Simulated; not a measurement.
Given this structure:

```cif
data_structure
_symmetry_space_group_name_H-M 'P 1'
_symmetry_Int_Tables_number 1
_cell_length_a 2.9779
_cell_length_b 3.3960
_cell_length_c 4.5070
_cell_angle_alpha 90.000
_cell_angle_beta 90.000
_cell_angle_gamma 90.000
_cell_volume 45.58
loop_
_atom_site_label
_atom_site_type_symbol
_atom_site_fract_x
_atom_site_fract_y
_atom_site_fract_z
_atom_site_occupancy
Ga1 Ga 0.00000 0.00000 0.00000 1
N1 N 0.50000 0.00000 0.75000 1
Ga2 Ga 0.50000 0.50000 0.50000 1
N2 N 0.00000 0.50000 0.25000 1
```

> Interpret the file: composition, symmetry and coordination.

It has the composition GaN. It belongs to space group Imm2 (No. 44) and has a body-centred orthorhombic lattice. One cell contains 2 Ga, 2 N, 4 atoms in all. The Ga atoms are each bonded to four N in a distorted tetrahedral arrangement at 1.87 to 2.04 Å. The coordination shell of N holds four Ga in a distorted tetrahedral arrangement at 1.87 to 2.04 Å. The bonds build a three-dimensional framework.

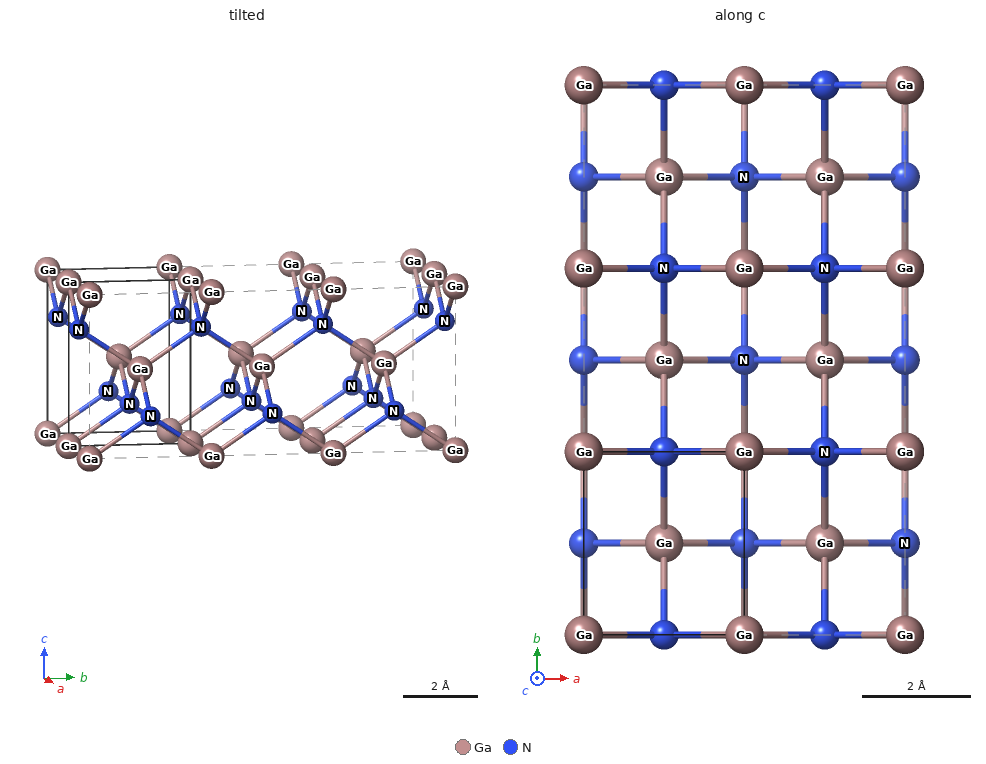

Ball-and-stick drawing of the structure, looking slightly off an axis and along the c axis. Shown are 2×3×1 repeats of the conventional unit cell, one of them outlined in solid lines.

The starting point was a structure listed in the Materials Project. The cell was then strained or its atoms displaced on purpose. An electronic-structure calculation with the program was run on it.

At this level of theory the run's own cell isn't at rest (compressed, at 10 GPa and force components up to 1.2 eV/Å), so its distances can differ from those at equilibrium, the more so the softer the solid.

Timing: the PBE single point behind this (2 atoms in its input) took 6.6 s of wall time on one thread of Intel Xeon Platinum 8375C (Ice Lake), with a peak memory of 0.4 GiB. Launch command: `dft run input.yaml --threads 1 --pin off --max-ram 2560MiB --backend cpu --events-out ev --progress --plain --runs-dir out`. The host was shared with other jobs. The program was a development build.
